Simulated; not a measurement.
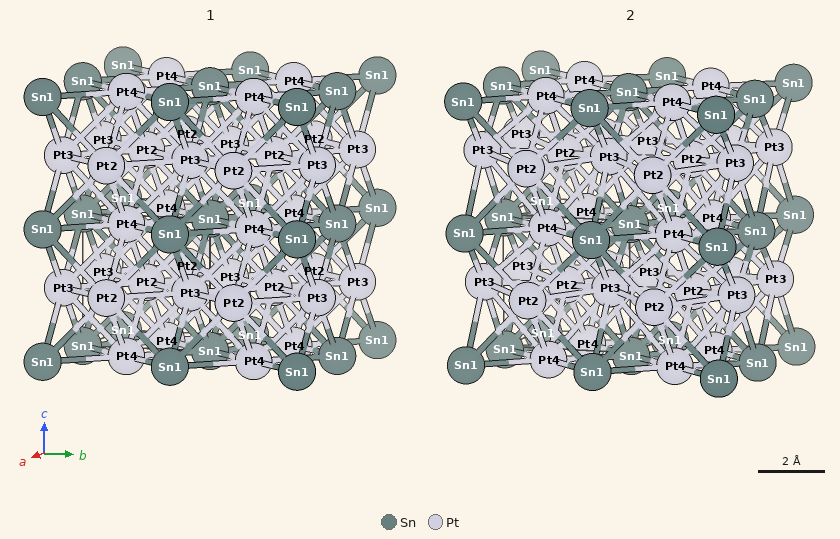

Two geometries of solid SnPt3 (built on the SnPt3-type type): one is the relaxed structure, the other was perturbed away from it. The picture is a ball-and-stick view of the cell of the calculation, repeated 2 × 2 × 2 with one cell outlined, seen slightly off an axis.

Level of theory: DFT PBE, scalar-relativistic, plane waves, PAW. Settings: plane-wave cutoff 420 eV; k-point mesh 8 × 8 × 8; occupations gaussian; smearing width 0.05 eV; no spin polarisation.

Question: Which is the distorted one, and what does the distortion cost?

Answer: Structure 2 is the perturbed one. The cell is strained by +1.3 % along [2 3 −2], −0.5 % along [1 0 1], −1.8 % along [2 −3 −2] (volume −0.9 %) and atoms are displaced by up to 0.20 Å (root mean square over those that move 0.12 Å) relative to the cell: Pt3 0.20 Å roughly along [−1 −1 3], Sn1 0.11 Å along [2 1 −3]. No relaxation follows. Energy change: +84.7 meV per atom. Pressure: 0.0 GPa before, 6.2 GPa after. The principal stresses (compression positive) are 8.4 GPa along [1 −1 −1], 6.3 GPa along [0 1 −1], 3.9 GPa along [2 1 1]. The largest force is 2.4 eV/Å, on Pt3, along [1 0 −3]. The forces mostly point back along the displacements (cosine −0.88). Both are metals. Some distances before and after: Pt–Sn 2.872 → 2.581 to 3.159 Å, Pt–Pt 2.872 → 2.683 to 3.116 Å. The space group (tolerance 0.01 Å) goes from Pm-3m (No. 221) to P1 (No. 1).

Time and hardware: of two timed runs behind this (PBE single point; inputs of 4 atoms), the shorter took 0.67 s of wall time and the longer 6.2 s, on 4 threads of AMD EPYC 9R45 (Zen 5). Launch command: `dft run input.yaml --threads 4 --pin off --max-ram 7168MiB --backend cpu --events-out ev --progress --plain --runs-dir out`. The hosts were shared, so the times are rough. The program was a development build.
